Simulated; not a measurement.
System: ScPt, space group Pm-3m (No. 221).

Structure:
```yaml
crystal:
  lattice:
    - [3.27000, 0.00000, 0.00000]
    - [0.00000, 3.27000, 0.00000]
    - [0.00000, 0.00000, 3.27000]
  atoms:
    - { symbol: Sc, position: [0.50000, 0.50000, 0.50000] }
    - { symbol: Pt, position: [0.00000, 0.00000, 0.00000] }
```

Method: volume and cell lengths of one structure relaxed by several density functionals; plane waves with PAW datasets, Γ-centred k mesh. All runs: no spin polarisation.

occupations Gaussian; smearing width 0.1 eV.

The space group named is that of the starting cell.

What does the calculation give for the volume by functional? The cases: PBEsol; PBE+D3(BJ); PBE.

PBEsol gives 17.324 Å³/atom, PBE+D3(BJ) 17.328 Å³/atom and PBE 18.024 Å³/atom.

| functional | volume (Å³/atom) |
| --- | --- |
| PBEsol | 17.324 |
| PBE+D3(BJ) | 17.328 |
| PBE | 18.024 |

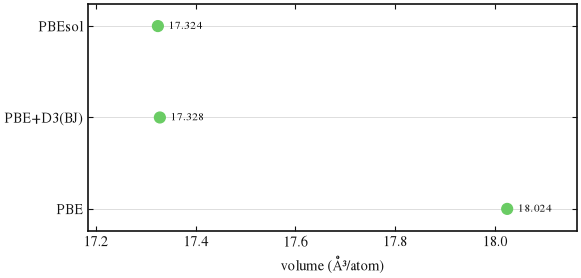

Run times: 3 of the runs behind this (inputs of 2 atoms) took 22 to 32 s of wall time each, on one thread of Intel Xeon Platinum 8375C (Ice Lake), where recorded. Some hosts were shared, so the times are rough. The program was a development build.
